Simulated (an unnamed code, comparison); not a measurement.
System: NbAs (tetragonal NbAs-type), space group I4_1md (No. 109).

Computed with the unnamed code: density functional and related methods for the ideal system with static nuclei, beside a published experiment.

measurement temperature 300 K.

The measurement: powder XRD, Rietveld; sintered polycrystal, 4.6% NbAs2.

Settings: LDA: 420 eV, k mesh 18×18×18, own relaxed cell; PBE: 420 eV, k mesh 18×18×18, own relaxed cell; PBE+D3(BJ): 420 eV, k mesh 18×18×18, own relaxed cell; PBEsol: 420 eV, k mesh 20×20×20, own relaxed cell; r2SCAN: 500 eV, k mesh 18×18×18, own relaxed cell; HSE06: 420 eV, k mesh 6×6×6, own relaxed cell.

Describe the result: the lattice constant c (I4_1md, standard setting) by several levels of theory beside the measured value. The cases: LDA; PBE; PBE+D3(BJ); PBEsol; r2SCAN; HSE06.

The measured value is 11.67289 ± 0.00005 Å. Nearest: HSE06. From nearest to farthest: HSE06 11.71 (+0.3 %); PBEsol 11.60 (−0.6 %); PBE 11.76 (+0.7 %); r2SCAN 11.77 (+0.8 %); PBE+D3(BJ) 11.56 (−1.0 %); LDA 11.53 (−1.2 %) (values in Å). The measurement lies within the span of the levels: LDA falls short and PBE overshoots, the usual pattern of over- and underbinding.

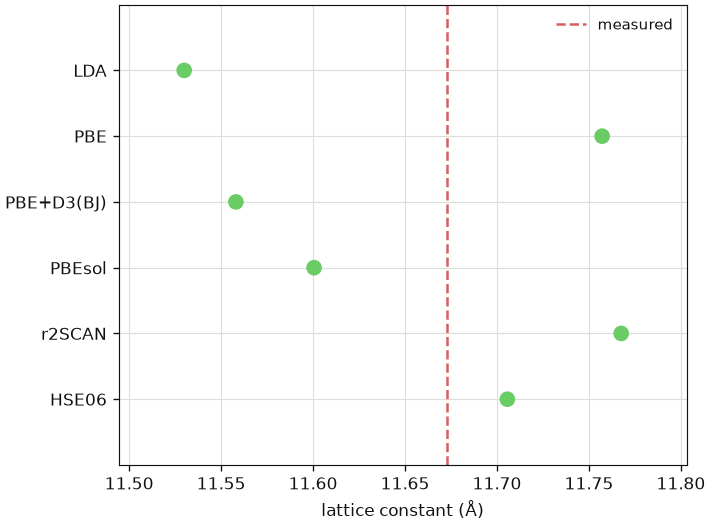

Caveats: about the measurement: sample contains 4.6% NbAs2 and 0.9% NbO2 impurities; about the measurement and the calculation: same lattice constant of the same tetragonal phase and setting; measured at 300 K, computed for static nuclei; runs made as convergence tests (coarser mesh, lower cutoff, thinner slab) are left out here.

Notes kept with the whole set of runs made for this paper; some concern runs or levels that aren't shown here:
- Warning in the output of PBE, cutoff lowered to 240 eV probe on 8×8×8, PBE, cutoff lowered to 240 eV relax on 18×18×18, PBE, cutoff lowered to 240 eV tight on 18×18×18: Warning: basis.ecutwfc = 240 eV is below the records' recommended 420 eV, and the density's cutoff is lower with it unless basis.ecutrho_ratio is high enough to keep the records' density cutoff: compare with a run at a higher cutoff
- The levels marked 'coarse k mesh' or 'cutoff lowered' are unconverged on purpose, to show what the saving costs.
- The runs used are flagged as follows: the cutoff lies below the one recommended for the datasets (PBE, cutoff lowered to 240 eV probe on 8×8×8, PBE, cutoff lowered to 240 eV relax on 18×18×18, PBE, cutoff lowered to 240 eV tight on 18×18×18).
- The levels differ in their occupations: smearing of 0.15 eV for PBE, coarse k mesh, PBE, PBEsol, r2SCAN; smearing of 0.1 eV for PBE, cutoff lowered to 240 eV, LDA, PBE+D3(BJ); smearing of 0.02 eV for HSE06.

Timing: 16 of the runs behind this (unnamed code; inputs of 4 atoms) took 3.4 s to 19 min of wall time each (median 3.5 min), on 1 to 4 threads of various Arm Neoverse and Intel Xeon processors. For example: PBEsol single point, 3.4 s on 4 threads; r2SCAN single point, 8.8 s on 4 threads; PBE cell relaxation (5 runs), 45 s to 19 min each on 1 to 2 threads; HSE06 relaxation, 5.4 min on 4 threads; PBE+D3(BJ) cell relaxation, 5.8 min on 2 threads; r2SCAN cell relaxation (2 runs), 4.7 to 7.6 min each on 4 threads. Launch command of the longest: `dft run input.yaml --threads 1 --pin off --max-ram 2560MiB --backend cpu --events-out ev --progress --plain --runs-dir out`. The times give a sense of scale, and aren't a controlled comparison. The hosts were shared with other jobs. The unnamed code was a development build.
